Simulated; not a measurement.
System: Cu (space group Fm-3m).

Calculation: third-order Birch-Murnaghan fit to density functional energies at scaled volumes of the given relaxed cell, shape and atoms relaxed at each volume (as far as symmetry leaves them free); energies count from the fitted minimum; plane waves with PAW datasets, Γ-centred k mesh. All runs: no spin polarisation.

- k mesh: 20×20×20
- occupations: Gaussian
- smearing width: 0.1 eV

Settings that differ: r2SCAN: wave cutoff 500 eV; PBE: wave cutoff 420 eV.

What does the calculation give for the energy above the minimum against volume, with one curve for each functional? The cases: r2SCAN; PBE.

The fitted equilibrium volumes, smallest first, are r2SCAN 11.44, PBE 11.96 Å³/atom. The fitted bulk moduli, smallest first, are PBE 141, r2SCAN 163 GPa.

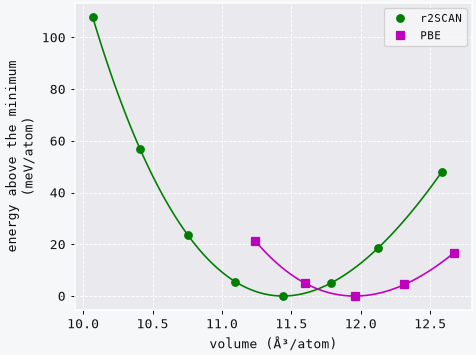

Timing: 13 of the runs behind this needed 2.3 to 33 s of wall time each (median 5.8 s), on 1 to 4 threads of various Arm Neoverse and Intel Xeon processors. The hosts were shared with other jobs. The program was a development build.
